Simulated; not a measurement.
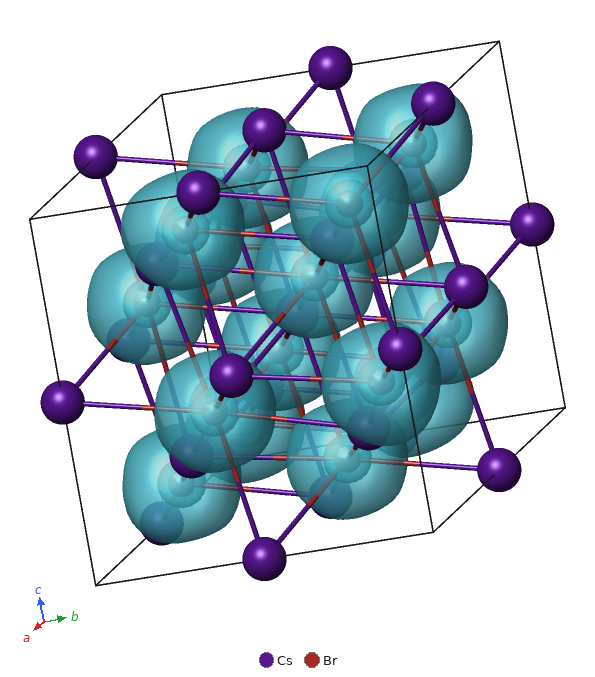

Cs15Br16 (cell charge −1, with a compensating background) (cell with a defect). Isosurface of the ELF at 0.65 (cyan), seen slightly off an axis. Core shells and regions of very low density are left out. Sticks mark near contacts.

These are results of an electronic-structure code, DFT, PBE, plane-wave PAW, default files, scalar-relativistic, not measurements.

Core electrons are frozen (PAW), and the valence fields are smoothed inside the atomic spheres.

Question: Where are the electrons localised?

Answer: At this value the surface marks out 16 regions wrapped around Br (the valence shell of each), counted in one cell of 31 atoms. Regions shared between cells count once.

Values along some short contacts:
Cs–Br (3.63 Å): the ELF is about 0.05 at the midpoint; a closed-shell, largely ionic contact. Cs–Br (3.67 Å): the ELF is about 0.05 at the midpoint; a largely ionic contact.

Run time: the run behind this (31 atoms in its input) took 2.7 min of wall time on one thread of Arm Neoverse V2, with a peak memory of 1.9 GiB. The host was shared, and the program was a development build.
